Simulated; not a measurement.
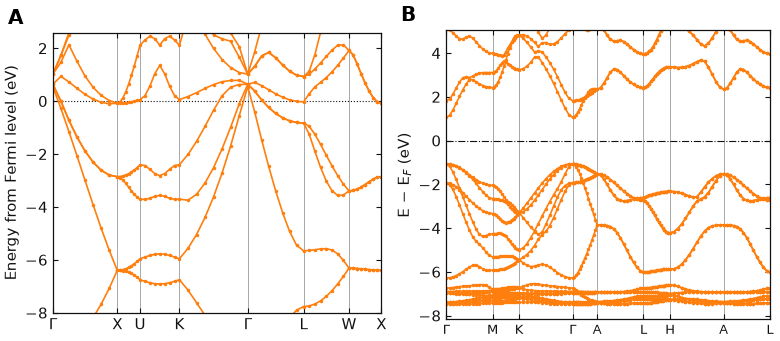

Two computed band structures (energies from the Fermi level, put mid-gap where there is a gap).

Q: Match each plot to its system.
1. LiIn, space group Fd-3m (No. 227), 4 atoms in the cell; PBEsol, the program
2. ZnS, space group P6_3mc, 4 atoms in the cell; PBEsol, the program

A: A is 1 (LiIn: metal, path Γ–X–U–K–Γ–L–W–X); B is 2 (ZnS: gap 2.1 eV, path Γ–M–K–Γ–A–L–H–A–L).

Time and hardware: of two timed runs behind this, the shorter took 14 s of wall time and the longer 66 s, on one thread of Arm Neoverse V1 or Intel Xeon Platinum 8259CL (Skylake/Cascade Lake). Shared hosts; development build.
